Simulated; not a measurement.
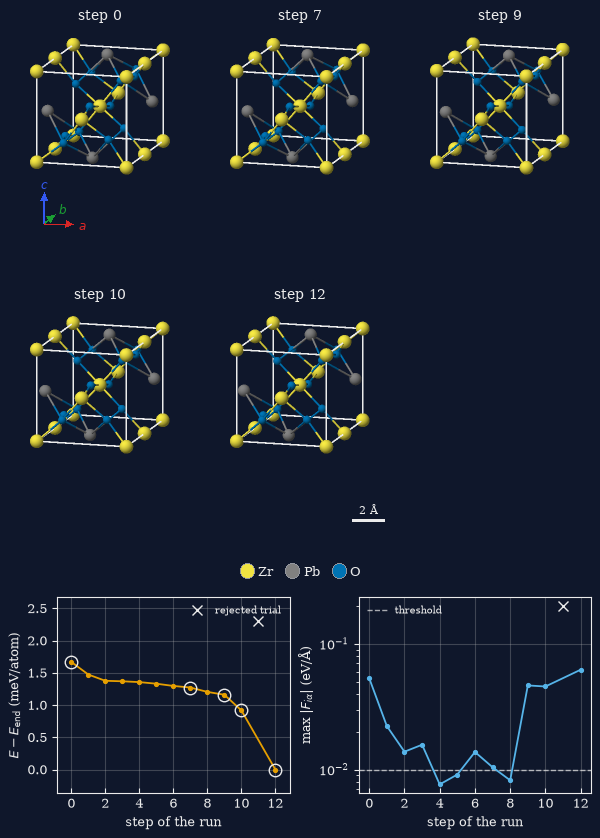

Frames of a relaxation of a crystal of ZrPbO3 (set up in Pnma), marked on the history of the run. The picture is a ball-and-stick view of the cell of the calculation, seen slightly off an axis.

Case: volume × 1.06, shape and atoms relaxed.

Computed with DFT PBEsol, scalar-relativistic, plane waves, PAW.

Input file:
```yaml
crystal:
  lattice:
    - [5.9496372509, 0.0, 0.0]
    - [0.0, 8.3815840745, 0.0]
    - [0.0, 0.0, 5.9172822656]
  atoms:
    - { symbol: Zr, position: [0.0, 0.0, 0.0] }
    - { symbol: Zr, position: [0.0, 0.5, 0.0] }
    - { symbol: Zr, position: [0.5, 0.0, 0.5] }
    - { symbol: Zr, position: [0.5, 0.5, 0.5] }
    - { symbol: Pb, position: [0.5190993553, 0.25, 0.0069279015] }
    - { symbol: Pb, position: [0.0190993553, 0.25, 0.4930720985] }
    - { symbol: Pb, position: [0.9809006447, 0.75, 0.5069279015] }
    - { symbol: Pb, position: [0.4809006447, 0.75, 0.9930720985] }
    - { symbol: O, position: [0.0121977693, 0.75, 0.0692542578] }
    - { symbol: O, position: [0.2833245805, 0.0366813647, 0.216161673] }
    - { symbol: O, position: [0.2833245805, 0.4633186353, 0.216161673] }
    - { symbol: O, position: [0.7833245805, 0.0366813647, 0.283838327] }
    - { symbol: O, position: [0.7833245805, 0.4633186353, 0.283838327] }
    - { symbol: O, position: [0.5121977693, 0.75, 0.4307457422] }
    - { symbol: O, position: [0.4878022307, 0.25, 0.5692542578] }
    - { symbol: O, position: [0.2166754195, 0.5366813647, 0.716161673] }
    - { symbol: O, position: [0.2166754195, 0.9633186353, 0.716161673] }
    - { symbol: O, position: [0.7166754195, 0.5366813647, 0.783838327] }
    - { symbol: O, position: [0.7166754195, 0.9633186353, 0.783838327] }
    - { symbol: O, position: [0.9878022307, 0.25, 0.9307457422] }
basis:
  ecutwfc: 420
kpoints:
  mp_grid: { grid: [4, 4, 4] }
hamiltonian:
  xc: pbesol
scf:
  occupations: { method: gaussian, width: 0.02 }
output:
  forces: true
  stress: true
  eigenvalues: true
relax:
  adjacent_minimum: "off"
  f_tol: 0.01
  max_steps: 30
  cell: { stress_tol: 0.1, fix: [volume] }
```

Command:
```bash
dft run input.yaml --threads 4 --pin off --max-ram 10240MiB --backend cpu --events-out ev --progress --plain --runs-dir out
```

Q: What happens along the run?

A: The run was cut off at its time limit before the relaxation converged, so the last structure is only a point on the way. After 11 accepted moves (12 points after the start) the energy has fallen by 1.7 meV per atom. Largest force component: 0.053 eV/Å at the start, 0.062 eV/Å at the end. The pressure goes from −8.74 to −7.46 GPa. The line search rejected the trial step at point 11 of the run, counted from 0. The largest moves relative to the cell, 0.25 Å, are those of Pb5, Pb6, Pb7 and Pb8. Pb5 goes along [−3 0 1]. Largest moves by element: Pb 0.25 Å, O 0.14 Å. Zr stays in place. The drawn cell changes at constant volume: a 5.950 → 5.941 Å (−0.2 %), b 8.382 → 8.319 Å (−0.7 %), c 5.917 → 5.970 Å (+0.9 %). Among the contacts that change: Pb5–O15 2.597 → 2.736 Å, Pb5–O10 2.588 → 2.483 Å, Pb5–O12 2.890 → 2.842 Å, Zr1–O20 2.136 → 2.116 Å. Among the angles between lasting bonds that change: Zr4–O13–Pb6 103.9° → 99.3°, O9–Zr2–O11 90.0° → 93.5°, O9–Zr2–O18 90.0° → 86.5°. The space group stays Pnma (No. 62). The run took 8.8 min on 4 threads of AMD EPYC (Zen 3), on a shared host, peak memory 1.5 GiB. From step 0 to 7: O atoms move most (0.05 Å), energy −0.4 meV per atom. From step 7 to 9: Pb atoms move most (0.13 Å), energy −0.1 meV per atom. From step 9 to 10: Pb atoms move most (0.04 Å), energy −0.2 meV per atom. From step 10 to 12: Pb atoms move most (0.09 Å), energy −0.9 meV per atom.
